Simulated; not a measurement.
This input was run:

```
crystal:
  lattice:
    - [3.9891474625, 0.0, 0.0]
    - [-1.9945737313, 3.454703042, 0.0]
    - [0.0, 0.0, 5.4603927265]
  atoms:
    - { symbol: Mn, position: [0.0, 0.0, 0.0], spin: 3.18 }
    - { symbol: Mn, position: [0.0, 0.0, 0.5], spin: 3.18 }
    - { symbol: Sb, position: [0.3333333333, 0.6666666667, 0.25] }
    - { symbol: Sb, position: [0.6666666667, 0.3333333333, 0.75] }
basis:
  ecutwfc: 420
kpoints:
  mp_grid: { grid: [12, 12, 8] }
  band_path:
    path:
      - [[0.0, 0.0, 0.0], [0.5, 0.0, 0.0], [0.33333333, 0.33333333, 0.0], [0.0, 0.0, 0.0], [0.0, 0.0, 0.5], [0.5, 0.0, 0.5], [0.33333333, 0.33333333, 0.5], [0.0, 0.0, 0.5]]
      - [[0.5, 0.0, 0.5], [0.5, 0.0, 0.0]]
      - [[0.33333333, 0.33333333, 0.5], [0.33333333, 0.33333333, 0.0]]
    npoints: 14
hamiltonian:
  xc: pbesol
scf:
  occupations: { method: gaussian, width: 0.1 }
  n_extra_bands: 10
output:
  forces: true
  stress: true
  eigenvalues: true
  populations: true
  dos: { projected: true, de: 0.02, nscf_kmesh: { grid: [18, 18, 12] } }
  bader: true
  write_density: true
  write_potential: true
  elf: true
  volumetric_format: npy
magnetization:
  spin_polarized: true
checkpoint:
  read: start.run
  write: ck
  compress: false
  write_wavefunctions: false
  write_every: 100000
```

Command:
```bash
dft run input.yaml --threads 1 --pin off --max-ram 2560MiB --backend cpu --events-out ev --progress --plain --runs-dir out
```

What will the band structure and density of states look like? The path is Γ–M–K–Γ–A–L–H–A|L–M|H–K.

A metal: 4 spin-up and 2 spin-down bands cross the Fermi level along this path. Bands cross the Fermi level on every line of the path. At K the nearest levels lie 0.55 eV below and 0.33 eV above the Fermi level. The density of states at the Fermi level isn't well fixed here: it changes fast, and within 0.3 eV it runs from 2.3 to 6.2 per eV and cell.

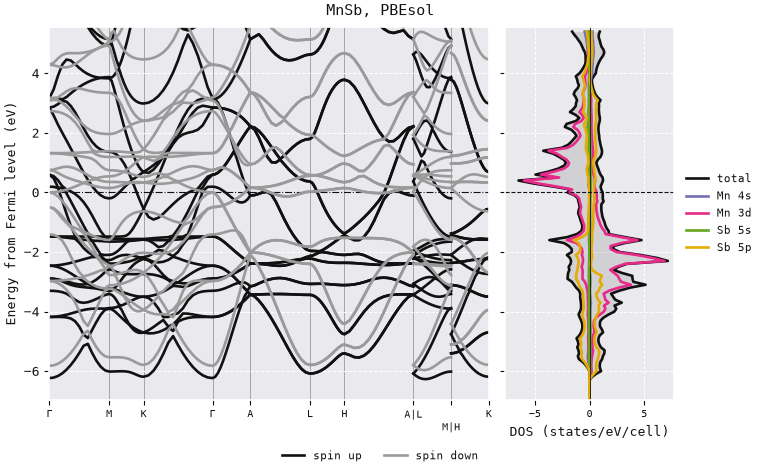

Band structure and density of states. Energies are counted from the Fermi level. The partial curves are projected on Löwdin-orthogonalised atomic shells. Spin-down states are drawn negative.

Run time: a run of the calculation behind this (4 atoms in its input, 2 SCF iterations) needed 83 s on one thread of Intel Xeon 6975P-C (Granite Rapids), with a peak memory of 0.87 GiB. The host was shared, so the time is rough. The program was a development build.
